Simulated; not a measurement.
CeAs

The calculation's input:

```
crystal:
  lattice:
    - [0.0, 2.9890490341, 2.9890490341]
    - [2.9890490341, 0.0, 2.9890490341]
    - [2.9890490341, 2.9890490341, 0.0]
  atoms:
    - { symbol: Ce, position: [0.0, 0.0, 0.0], spin: 1.0 }
    - { symbol: As, position: [0.5, 0.5, 0.5] }
hamiltonian:
  xc: pbe
  pseudopotentials: { kind: paw }
magnetization:
  spin_polarized: true
kpoints:
  mp_grid: { grid: [8, 8, 8] }
scf:
  occupations: { method: fermi_dirac, width: 0.05 }
output:
  forces: true
  stress: true
  eigenvalues: true
  write_density: true
  write_potential: true
  elf: true
  volumetric_format: npy
```

Launched as:

```sh
dft run input.yaml --threads 2 --pin off --max-ram 5120MiB --backend cpu --events-out ev --progress --plain --runs-dir out
```

Below, planes, directions and counts refer to the conventional cell (a = 5.98 Å, b = 5.98 Å, c = 5.98 Å, α = 90.00°, β = 90.00°, γ = 90.00°).

Space group Fm-3m; the SCF solution may not be the lowest one; no Hubbard U on the f states and no spin–orbit coupling; spin-polarised.

These are results of an electronic-structure code, Kohn-Sham DFT of a periodic cell, PBE, built-in PAW, not measurements.

In a PAW calculation such maps are meaningful between the atoms, not at the nuclei.

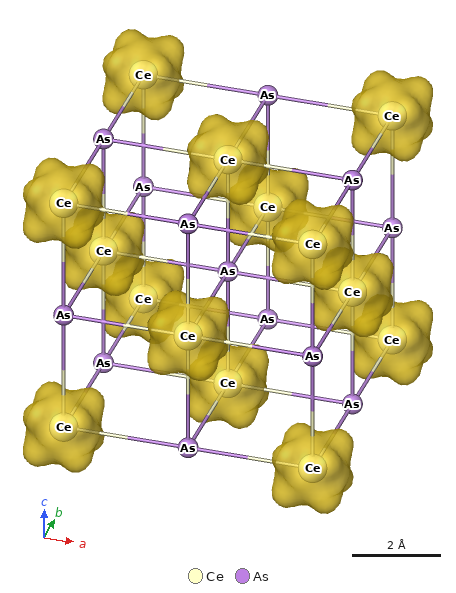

Figure 1. Isosurface of the spin density (up minus down) at +0.03 e/Å³ (yellow), seen at an oblique angle. Sticks mark near contacts.

Question: Which atoms carry the moments, and with what signs?

Answer: The largest spin moments sit on Ce: +0.7 μB (×4) in one cell of 8 atoms: parallel main moments, as the calculation's own cell holds one site of this kind. The cell of the calculation (2 atoms) carries 0.7 μB of net spin moment.

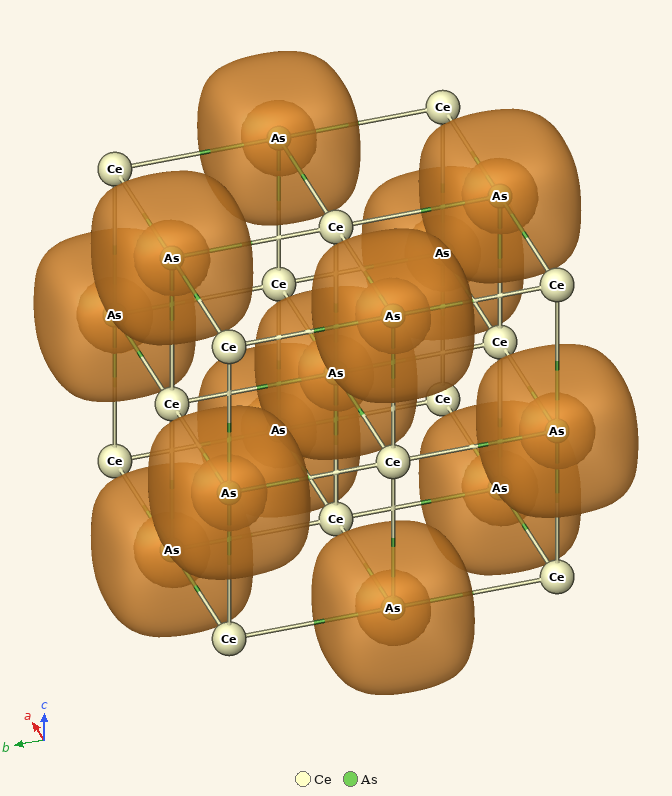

Figure 2. Isosurface of the electron localisation function at 0.55 (orange), seen at an oblique angle. Only the valence region is drawn (cores and ρ < 0.01 e/Å³ removed). Sticks mark near contacts.

Question: Identify the bonds, lone pairs and shells in this picture.

Answer: At this value the surface marks out four regions wrapped around As (the valence shell of each), counted in one cell of 8 atoms. Any copies at cell faces, edges or corners count once.


Ce–As (2.99 Å): the ELF is about 0.25 at the midpoint.

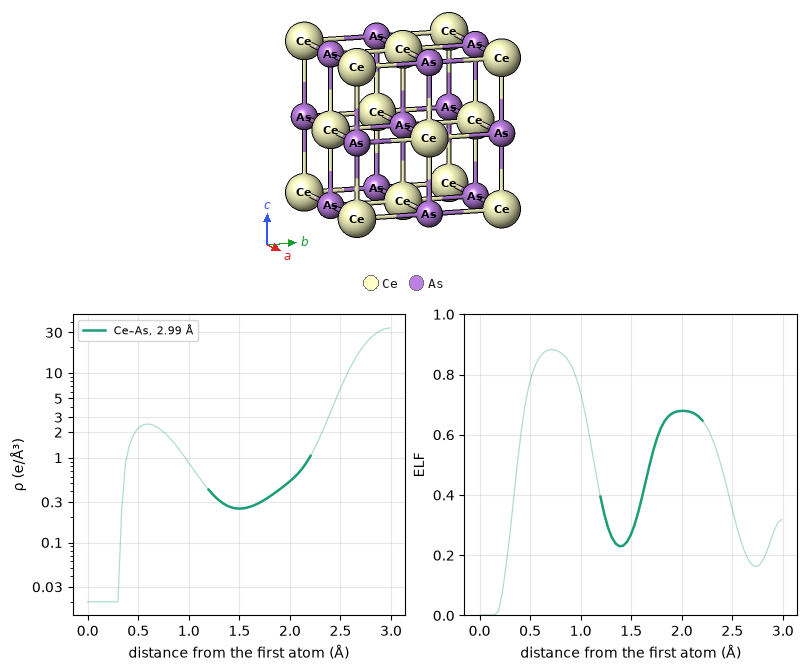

Figure 3. Valence charge density (pseudo) and electron localisation function along straight lines between neighbouring atoms. Thin, pale parts lie inside the atomic spheres. The structure is drawn too.

Question: What can be read from the curves?

Answer: Ce–As (2.99 Å): the density is about 0.25 e/Å³ at the midpoint; the ELF is about 0.25 at the midpoint.

The PBE single point behind this (2 atoms in its input) took 5.5 s of wall time on 2 threads of Arm Neoverse V1, with a peak memory of 0.41 GiB. The host was shared with other jobs. The program was a development build.
